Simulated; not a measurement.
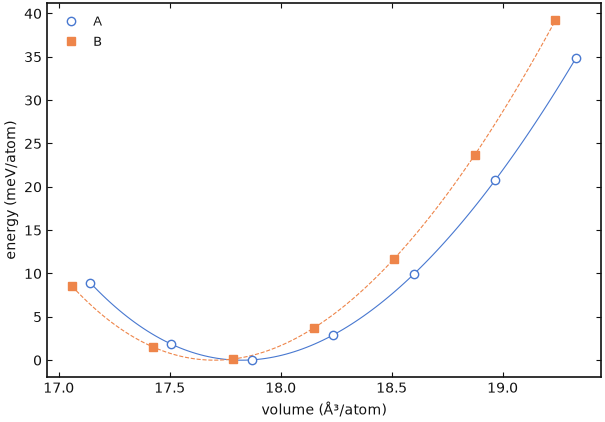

The figure compares two calculations of the energy against volume, each curve from its own zero. The first is for SrCo₂As₂, space group I4/mmm (No. 139).

The cell holds 5 atoms.

Calculation: plane-wave DFT, collinear spins; energies at scaled volumes of the given cell, shape and fractions fixed, counted from the fit's minimum, third-order Birch-Murnaghan fit. Level: PBEsol, collinear spin.

```tsv
setting	value
k mesh	9×9×9
occupations	Fermi–Dirac
smearing width	0.05 eV
potentials	built-in PAW
wave cutoff	420 eV
density cutoff	1680 eV
```

In the second, Co is replaced by Ni on all its sites, which gives SrNi₂As₂ in the same structure.

**Which of A and B is the second calculation, and what did the change do?**

A. The equilibrium volume rises from 17.70 to 17.82 Å³/atom (+0.7 %) and the bulk modulus falls from 110 to 102 GPa (−7.3 %).

For both, limits of the calculation: the atomic fractions, and in a volume scan the shape, are frozen while scaling, which makes layered, chain and framework solids too stiff.

V0 and the bulk modulus come from third-order Birch–Murnaghan fits.

Cost: of two timed runs behind this (PBEsol equation of state; inputs of 5 atoms), the shorter took 4.1 min of wall time and the longer 4.6 min, on 2 threads of Arm Neoverse V1 or Arm Neoverse V2. The hosts were shared with other jobs. The program was a development build.
